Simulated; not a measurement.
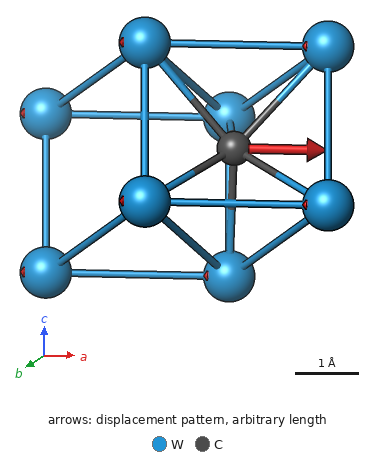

One vibrational mode of crystalline WC at the zone centre. The red arrows give the relative displacements of the atoms. A ball-and-stick model of the cell of the calculation, seen from a free direction.

Method: DFT PBE, scalar-relativistic, plane waves, PAW. (plane-wave cutoff 420 eV; k-point mesh 24 × 24 × 20; occupations fermi dirac; smearing width 0.15 eV; no spin polarisation)

The frequencies depend somewhat on the k-mesh and the smearing.

### Give the symmetry, activity and frequency of this mode.

This is the E′ mode (doubly degenerate; one member of the set is drawn) at 18.1 THz, the highest optical level, infrared- and Raman-active by symmetry. The C sublattice moves against the W sublattice, along a; the kinetic energy is shared as C 94 %, W 6 %. In this calculation the crystal has no gap, so free carriers would screen its infrared response.

Time and hardware: the PBE phonon run behind this took 6 min of wall time on one thread of AMD EPYC (Zen 3), with a peak memory of 1.6 GiB. The host was shared, and the program was a development build.
